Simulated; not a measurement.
## Electronic structure of AlAs in real space

Input

```
crystal:
  lattice:
    - [0.0, 2.7921466621, 2.7921466621]
    - [2.7921466621, 0.0, 2.7921466621]
    - [2.7921466621, 2.7921466621, 0.0]
  atoms:
    - { symbol: As, position: [0.75, 0.75, 0.75] }
    - { symbol: Al, position: [0.0, 0.0, 0.0] }
hamiltonian:
  xc: rpbe
  pseudopotentials: { kind: paw }
  dispersion: d4
kpoints:
  mp_grid: { grid: [8, 8, 8] }
scf:
  occupations: { method: fermi_dirac, width: 0.05 }
output:
  forces: true
  stress: true
  eigenvalues: true
  write_density: true
  write_potential: true
  elf: true
  volumetric_format: npy
```

Run with:

```sh
dft run input.yaml --threads 2 --pin off --max-ram 5120MiB --backend cpu --events-out ev --progress --plain --runs-dir out
```

Below, planes, directions and counts refer to the conventional cell (a = 5.58 Å, b = 5.58 Å, c = 5.58 Å, α = 90.00°, β = 90.00°, γ = 90.00°).

Space group F-43m; computed pressure about 2 GPa in this cell.

Computed with Kohn-Sham DFT of a periodic cell, RPBE with D4, built-in PAW.

In a PAW calculation such maps are meaningful between the atoms, not at the nuclei.

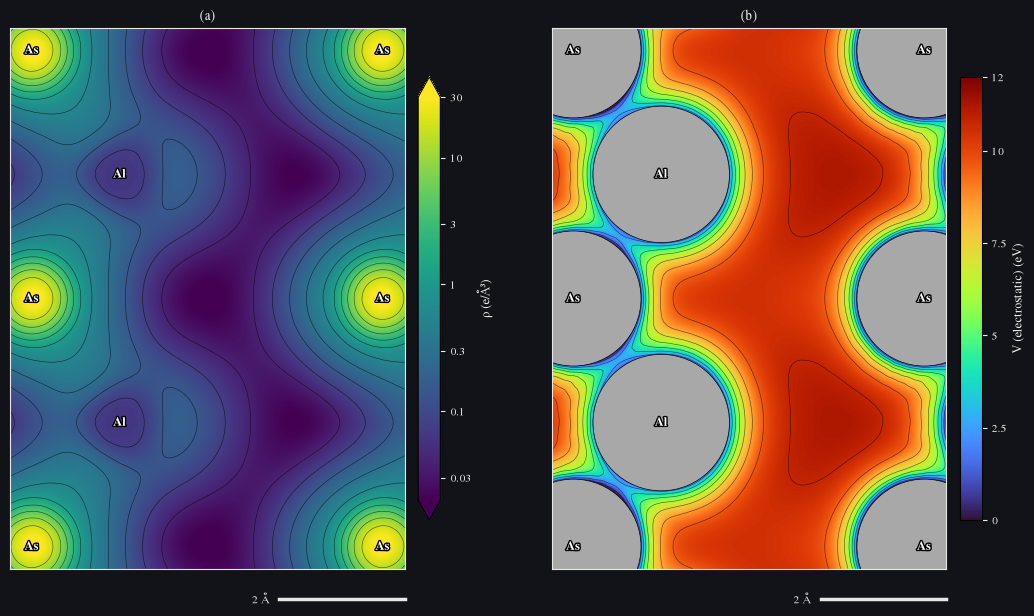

Figure 1. (a) valence pseudo-density; (b) electrostatic potential (local pseudopotential plus Hartree) felt by an electron on the (110) plane of the conventional cell. Grey discs cover the atomic cores in the potential map.

Interpret the plot.

The plane passes through As and Al nuclei. Al–As (2.42 Å): the density is about 0.51 e/Å³ at the midpoint. Between the atoms the lowest density in this plane is 0.02 e/Å³. Outside the cores the potential energy rises away from the atoms and is highest about 2.4 Å from the nearest atoms; its zero is arbitrary.

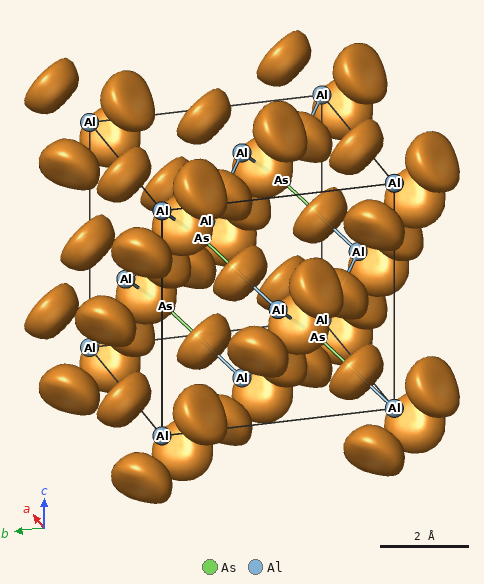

Figure 2. Isosurface of the electron localisation function at 0.75 (orange), seen at an oblique angle. Only the valence region is drawn (cores and ρ < 0.01 e/Å³ removed). Sticks mark near contacts.

Identify the bonds, lone pairs and shells in this picture.

The surface consists of 16 regions between bonded Al–As atoms (shared pairs), counted in one cell of 8 atoms. Regions shared between cells count once. Profiles from the grid: Al–As (2.42 Å): the ELF peaks at about 0.90 between the atoms: a covalent bond.

Does the calculation make it a metal, or give it a gap?

It is gapped, with a Kohn–Sham gap of 1.4 eV at the computed k-points (the band edges may lie off the mesh, which would make the gap smaller).

The RPBE+D4 single point behind this (2 atoms in its input) took 0.63 s on 2 threads of Intel Xeon Platinum 8581C (Emerald Rapids), with a peak memory of 0.36 GiB. The host was shared, and the program was a development build.
